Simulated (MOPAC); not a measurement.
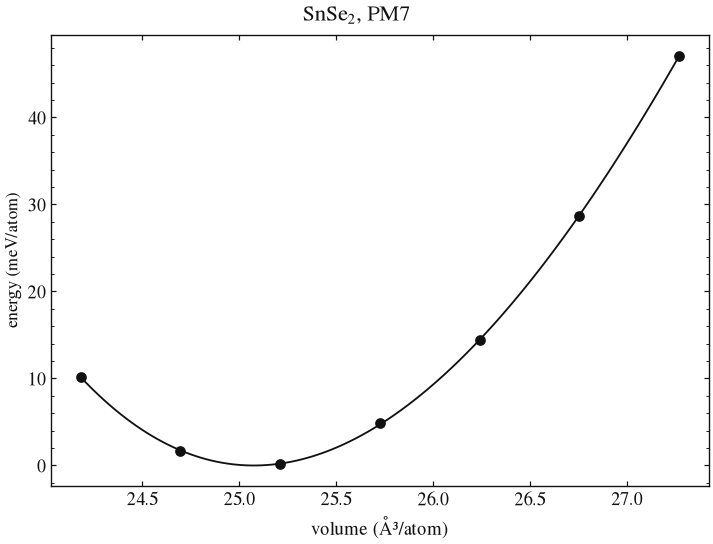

The plot gives the computed energy against volume for SnSe₂, space group P-3m1 (No. 164).

Structure:
```
CELL_PARAMETERS angstrom
3.81100 0.00000 0.00000
-1.90550 3.30042 0.00000
0.00000 0.00000 6.13600
ATOMIC_POSITIONS crystal
Sn 0.00000 0.00000 0.00000
Se 0.66667 0.33333 0.75100
Se 0.33333 0.66667 0.24900
```

How it was computed, with MOPAC 23.2.5: tight-binding or semiempirical theory, no spin polarisation; energies at scaled volumes of the given cell, shape and fractions fixed, counted from the fit's minimum, third-order Birch-Murnaghan fit. Level: PM7.

- k mesh: 1×1×1
- potentials: the method's own minimal valence basis
- program settings: supercell 3,3,2

This calculation gives: equilibrium volume 25.07 Å³/atom and bulk modulus 94.5 GPa.

Now Se is replaced by S on all its sites, which gives SnS₂ in the same structure. What happens?

The equilibrium volume falls from 25.07 to 22.72 Å³/atom (−9.4 %) and the bulk modulus rises from 94.5 to 133.4 GPa (+41 %).

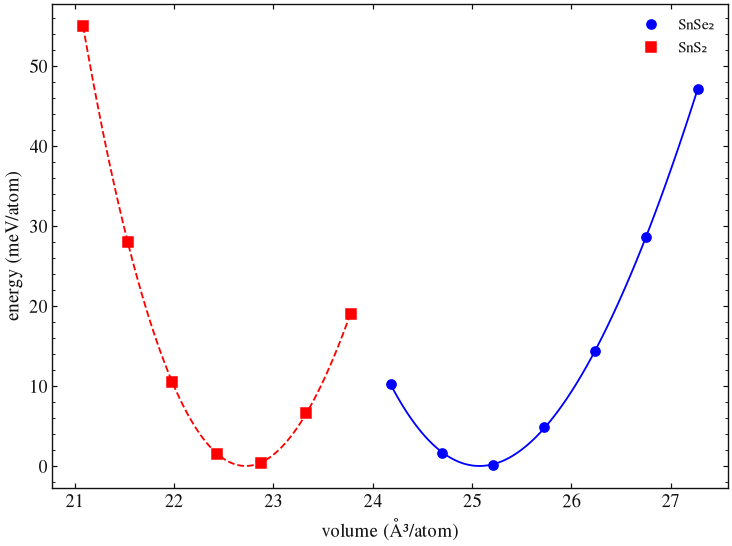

The two results together.

For both, limits of the calculation: gamma point supercell; the atomic fractions, and in a volume scan the shape, are frozen while scaling, which makes layered, chain and framework solids too stiff.

V0 and the bulk modulus come from third-order Birch–Murnaghan fits.

Time and hardware: 16 timed runs behind this needed 1.5 to 91 s of wall time each (median 11 s), on one thread of Arm Neoverse N1 or Arm Neoverse V2. Launch command of the longest: `mopac SnS2.mop`. The hosts were shared with other jobs, which can slow a run.
